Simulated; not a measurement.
## What a change does: geometry relaxation on Pt

System: Pt (P6₃/mmc, 2 atoms in the cell).
Method of run 1: DFT LDA, scalar-relativistic, plane waves, PAW, no spin polarisation.

The structure derives from a Materials Project entry. Text and figures count atoms from 1; the logs count them from 0 in places.

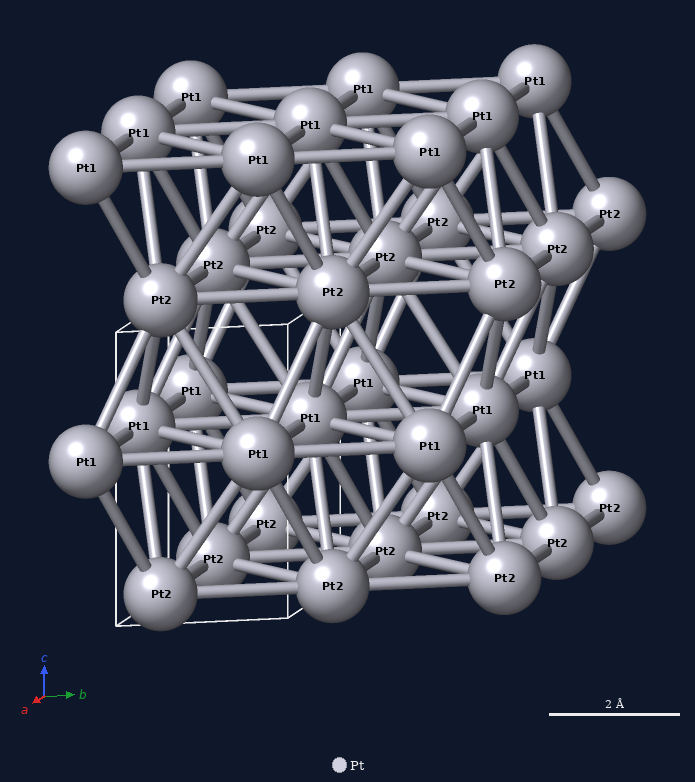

**Figure 1.** The input geometry (ball-and-stick view of the cell of the calculation, repeated 3 × 3 × 2, seen slightly off an axis; atoms are numbered from 1 in the order of the input).

## Input file, run 1
```yaml
crystal:
  lattice:
    - [2.7209011778, 0.0, 0.0]
    - [-1.3604505889, 2.3563695412, 0.0]
    - [0.0, 0.0, 4.6437050061]
  atoms:
    - { symbol: Pt, position: [0.6666666667, 0.3333333333, 0.75] }
    - { symbol: Pt, position: [0.3333333333, 0.6666666667, 0.25] }
basis:
  ecutwfc: 420
kpoints:
  mp_grid: { grid: [18, 18, 10] }
hamiltonian:
  xc: lda
scf:
  occupations: { method: fermi_dirac, width: 0.15 }
output:
  forces: true
  stress: true
  eigenvalues: true
relax:
  adjacent_minimum: "off"
  f_tol: 0.001
  max_steps: 60
  cell: { stress_tol: 0.02, p_target: 5.0 }
```

Command:
```bash
dft run input.yaml --threads 1 --pin off --max-ram 3072MiB --backend cpu --events-out ev --progress --plain --runs-dir out
```

Hardware: 1 thread of AMD EPYC (Zen 3), 32 GiB of memory available, shared host.

## Output, shortened to warnings, some set-up lines, iterations and results (run 1)
```
Basis set: ecut = 420 eV, 585 PW (Γ)
Symmetry: 24 space group operations
k-points: 222 of 3240
Initial density: superposition of atomic densities (neutral atoms: chi_scale 0, normalization atom), corrected by the library's trained network
[...]
SCF iter   1: F=—  HF=-24489.969109 eV  |F-HF|=—  |Δ(HF+E_count)|=         —  Δρ=7.92e-3  dr2=8.63e-3  ethr=1.77e-3  ⟨swp⟩=4.9  Hψ=18900  notcnv=0
SCF iter   2: F=—  HF=-24489.969094 eV  |F-HF|=—  |Δ(HF+E_count)|=   1.53e-5  Δρ=4.21e-3  dr2=2.26e-3  ethr=2.40e-5  ⟨swp⟩=2.1  Hψ=8113  notcnv=0
SCF iter   3: F=—  HF=-24489.968645 eV  |F-HF|=—  |Δ(HF+E_count)|=   4.49e-4  Δρ=3.95e-4  dr2=2.09e-5  ethr=6.28e-6  ⟨swp⟩=2.0  Hψ=6780  notcnv=0
SCF iter   4: F=—  HF=-24489.968649 eV  |F-HF|=—  |Δ(HF+E_count)|=   4.32e-6  Δρ=8.06e-5  dr2=1.35e-6  ethr=5.80e-8  ⟨swp⟩=2.5  Hψ=8314  notcnv=0
SCF iter   5: F=-24489.968649 eV  HF=-24489.968649 eV  |F-HF|=2.72e-8  |Δ(HF+E_count)|=   6.96e-8  Δρ=1.72e-5  dr2=5.89e-8  ethr=3.76e-9  ⟨swp⟩=1.2  Hψ=5317  notcnv=0
[... 34 lines ...]
SCF iter   6: F=-24489.961292 eV  HF=-24489.961292 eV  |F-HF|=7.28e-12  |Δ(HF+E_count)|=  3.64e-12  Δρ=3.69e-9  dr2=3.01e-15  ethr=1.00e-12  ⟨swp⟩=1.0  Hψ=4884  notcnv=0
SCF iter   7: F=-24489.961292 eV  HF=-24489.961292 eV  |F-HF|=0.00e0  |Δ(HF+E_count)|=  3.64e-12  Δρ=1.25e-9  dr2=4.94e-16  ethr=1.00e-12  ⟨swp⟩=1.0  Hψ=4884  notcnv=0
SCF iter   8: F=-24489.961292 eV  HF=-24489.961292 eV  |F-HF|=1.09e-11  |Δ(HF+E_count)|=    0.00e0  Δρ=1.79e-10  dr2=9.39e-18  ethr=1.00e-12  ⟨swp⟩=1.9  Hψ=11711  notcnv=0
SCF 5 converged in 8 iterations: F = -24489.961292 eV  dr2 = 9.39e-18
relax step   5: F+E_penalty+E_count = -24489.96129248 eV  Δ(F+E_penalty+E_count) = +1.455e-4 eV  max|allowed force component| = 1.156e-16 eV/Å  Δτ_max = 0.0000 Å  P = +5.017 …
basis re-selected at this cell: Δ(F+E_penalty+E_count) = +1.455e-4 eV, ΔP = +0.004 GPa vs the last step (what re-selecting the basis moved, of the pressure what is left beyond the Pulay correction that the steps carried, after the strain that the cell walked since its last selection, with what the …
SCF converged after 8 iterations
Free energy (F): -24489.961292 eV
Harris-Foulkes:  -24489.961292 eV  (|F-HF|=1.09e-11)
Internal energy: -24489.738275 eV  (E = F + TS)
E sigma→0 (E₀):  -24489.849784 eV
Entropy (-TS):   -0.223018 eV (-111.509 meV/atom)
Fermi energy:    23.959182 eV
--- Per-component energies (eV) ---
  E_band       = -242.393453
  E_kinetic    = 1279.768239
  E_local      = -2862.881510  (includes V_loc(G=0)·N_el)
  E_nonlocal   = 414.002325
  E_hartree    = 1061.991718
  E_xc         = -522.111415
  E_vxc        = -607.216299  (∫ρ·V_xc dr)
  E_paw        = -18355.553922  (= ΣΔE_a)
  E_vpaw       = -590.049968  (= ΣTr[D̂ρ^β])
  E_aug_tail   = 0.000322  (compensation charges beyond the density's cutoff)
  E_ewald      = -5505.881772
  E_core_change = 0.927739  (= ΣΔE_core)
  E_smearing   = -0.223018  (= −TS)
  E_closure    = 0.000000  (closes the sum)
  Σ components = -24489.961292   (vs F -24489.961292, Δ=0.00e0)
--- Forces (eV/Å), atoms counted from 1 ---
  atom   1  Pt    -0.00000000    -0.00000000    -0.00000000
  atom   2  Pt     0.00000000     0.00000000     0.00000000
  max |Σ_I F_I| component: 2.78e-17 eV/Å
--- Stress (GPa, compression-positive) ---
        5.016144      -0.000000      -0.000000
        0.000000       5.016144       0.000000
       -0.000000       0.000000       5.017854
  P = ⅓ Tr σ = 5.0167 GPa (50.167 kbar)
--- Relaxed structure (4 steps of the walk, 3 accepted, 1 SCFs on fresh bases) ---
  F+E_penalty+E_count = -24489.96129248 eV   max|allowed force component| = 1.156e-16 eV/Å   (the final SCF, on the basis selected at the relaxed cell)
  cell:  # Å, volume = 29.2944 Å³
    - [2.707686591919324, 0.0, 0.0]
    - [-1.353843295959662, 2.3449253740886435, 0.0]
    - [0.0, 0.0, 4.613782507623667]
  atoms:
    - { symbol: Pt, position: [0.6666666666666666, 0.33333333333333337, 0.7500000000000001] }
    - { symbol: Pt, position: [0.33333333333333337, 0.6666666666666667, 0.25000000000000006] }
```

For run 2 the input was changed thus:
```diff
-  occupations: { method: fermi_dirac, width: 0.15 }
+  occupations: { method: tetrahedron }
```

Predict how the results change.

The energy of run 2 (smearing taken to zero) is 5.7 meV per atom higher, which measures how much it depends on this numerical setting. The volume per atom goes from 14.65 to 14.62 Å³. The SCF takes 43 iterations over all geometry steps against 34.

## Output, shortened to warnings, some set-up lines, iterations and results (run 2)
```
Warning: relax: with tetrahedron occupations the Hellmann–Feynman forces and the energy need not agree along the walk (scf.occupations.method in the input reference, under Limitations); prefer a smearing scheme for the relaxation and re-run the relaxed geometry with tetrahedron occupations for the final energies/DOS
Warning: output.forces, output.stress, relax.cell or npt_langevin: where a Kohn–Sham band that disperses or a degenerate level is filled in part under the method tetrahedron, the forces or the stress that this run publishes need not agree with its energy (scf.occupations.method in the input reference, under Limitations); prefer a smearing scheme for the forces or the stress
Basis set: ecut = 420 eV, 585 PW (Γ)
Symmetry: 24 space group operations
k-points: 222 of 3240
Initial density: superposition of atomic densities (neutral atoms: chi_scale 0, normalization atom), corrected by the library's trained network
[...]
SCF iter   1: F=—  HF=-24489.845352 eV  |F-HF|=—  |Δ(HF+E_count)|=         —  Δρ=1.03e-2  dr2=1.26e-2  ethr=1.77e-3  ⟨swp⟩=5.4  Hψ=19554  notcnv=0
SCF iter   2: F=—  HF=-24489.843965 eV  |F-HF|=—  |Δ(HF+E_count)|=   1.39e-3  Δρ=4.84e-3  dr2=2.56e-3  ethr=3.51e-5  ⟨swp⟩=2.1  Hψ=9329  notcnv=0  defer=18
SCF iter   3: F=—  HF=-24489.843300 eV  |F-HF|=—  |Δ(HF+E_count)|=   6.65e-4  Δρ=6.95e-4  dr2=5.00e-5  ethr=7.11e-6  ⟨swp⟩=2.0  Hψ=7784  notcnv=0  defer=18
SCF iter   4: F=—  HF=-24489.843304 eV  |F-HF|=—  |Δ(HF+E_count)|=   3.96e-6  Δρ=9.48e-5  dr2=1.87e-6  ethr=1.39e-7  ⟨swp⟩=2.9  Hψ=8672  notcnv=0  defer=18
SCF iter   5: F=—  HF=-24489.843304 eV  |F-HF|=—  |Δ(HF+E_count)|=  3.64e-12  Δρ=2.42e-5  dr2=1.25e-7  ethr=5.20e-9  ⟨swp⟩=2.3  Hψ=6562  notcnv=0  defer=18
[... 45 lines ...]
SCF iter   2: F=—  HF=-24489.838388 eV  |F-HF|=—  |Δ(HF+E_count)|=   2.59e-7  Δρ=2.04e-5  dr2=1.68e-8  ethr=1.92e-10  ⟨swp⟩=2.5  Hψ=7866  notcnv=0
SCF iter   3: F=—  HF=-24489.838388 eV  |F-HF|=—  |Δ(HF+E_count)|=   2.71e-8  Δρ=1.49e-6  dr2=1.28e-10  ethr=4.67e-11  ⟨swp⟩=2.0  Hψ=9768  notcnv=0
SCF iter   4: F=-24489.838388 eV  HF=-24489.838388 eV  |F-HF|=1.82e-11  |Δ(HF+E_count)|=   1.02e-8  Δρ=8.56e-8  dr2=7.25e-13  ethr=1.00e-12  ⟨swp⟩=4.0  Hψ=21898  notcnv=0
SCF 6 converged in 4 iterations: F = -24489.838388 eV  dr2 = 7.25e-13
relax step   6: F+E_penalty+E_count = -24489.83838826 eV  Δ(F+E_penalty+E_count) = +1.771e-4 eV  max|allowed force component| = 1.388e-16 eV/Å  Δτ_max = 0.0000 Å  P = +5.001 …
basis re-selected at this cell: Δ(F+E_penalty+E_count) = +1.771e-4 eV, ΔP = +0.005 GPa vs the last step (what re-selecting the basis moved, of the pressure what is left beyond the Pulay correction that the steps carried, after the strain that the cell walked since its last selection, with what the …
SCF converged after 4 iterations
Stability not checked: this state was not tested for a lower state beside it, because cold or Methfessel-Paxton smearing, or corrected tetrahedra, fill the levels in a way that the test cannot read (fill_not_monotonic; see scf.lower_state_search)
Free energy (F): -24489.838388 eV
Harris-Foulkes:  -24489.838388 eV  (|F-HF|=1.82e-11)
Internal energy: -24489.837853 eV  (E = F + TS)
E sigma→0 (E₀):  -24489.838388 eV
Entropy (-TS):   -0.000535 eV (-0.267 meV/atom)
Fermi energy:    23.991774 eV
--- Per-component energies (eV) ---
  E_band       = -240.583843
  E_kinetic    = 1279.964497
  E_local      = -2858.811662  (includes V_loc(G=0)·N_el)
  E_nonlocal   = 413.916966
  E_hartree    = 1060.876471
  E_xc         = -522.221064
  E_vxc        = -607.359617  (∫ρ·V_xc dr)
  E_paw        = -18355.546852  (= ΣΔE_a)
  E_vpaw       = -590.047280  (= ΣTr[D̂ρ^β])
  E_aug_tail   = 0.000303  (compensation charges beyond the density's cutoff)
  E_ewald      = -5508.944251
  E_core_change = 0.927739  (= ΣΔE_core)
  E_smearing   = -0.000535  (= −TS)
  E_closure    = 0.000000  (closes the sum)
  Σ components = -24489.838388   (vs F -24489.838388, Δ=0.00e0)
--- Forces (eV/Å), atoms counted from 1 ---
  atom   1  Pt     0.00000000    -0.00000000     0.00000000
  atom   2  Pt    -0.00000000     0.00000000    -0.00000000
  max |Σ_I F_I| component: 1.85e-17 eV/Å
--- Stress (GPa, compression-positive) ---
        4.995240      -0.000000       0.000000
       -0.000000       4.995240       0.000000
        0.000000       0.000000       5.012344
  P = ⅓ Tr σ = 5.0009 GPa (50.009 kbar)
--- Relaxed structure (5 steps of the walk, 4 accepted, 1 SCFs on fresh bases) ---
  F+E_penalty+E_count = -24489.83838826 eV   max|allowed force component| = 1.388e-16 eV/Å   (the final SCF, on the basis selected at the relaxed cell)
  cell:  # Å, volume = 29.2326 Å³
    - [2.6963298048113655, -1.0567193845818468e-35, 0.0]
    - [-1.3481649024056828, 2.3350901079477797, 0.0]
    - [0.0, 0.0, 4.642909859573846]
  atoms:
[...]
```

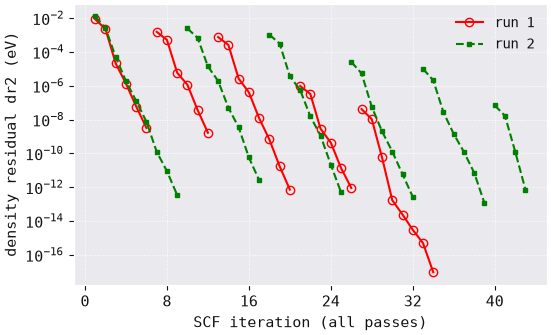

**Figure 2.** Convergence of the two runs: density residual dr2 against the SCF iteration. A break in a curve parts two SCF passes. Run 1 takes 34 iterations in all, and run 2 takes 43.

## The two runs side by side

| quantity | run 1 | run 2 |
| --- | --- | --- |
| outcome | converged | converged |
| free energy per atom (eV) | −12244.9806 | −12244.9192 |
| energy per atom, smearing taken to zero (eV) | −12244.9249 | −12244.9192 |
| gap on the mesh (eV) | 0.00 | 0.00 |
| pressure (GPa) | 5.02 | 5.00 |
| volume per atom (Å³) | 14.65 | 14.62 |
| largest force (eV/Å) | 0.000 | 0.000 |
| SCF iterations | 34 | 43 |
| irreducible k-points | 222 | 222 |
| wall time (shared host) | 42 s | 39 s |

For both runs: Results are sensitive to the k-point mesh. Spin–orbit coupling is left out, which matters for Pt. The cell was relaxed to the target pressure of the input; what is minimised is then the enthalpy E + pV. For run 2: Warnings: forces and stress from tetrahedron occupations may miss the slope of the energy.
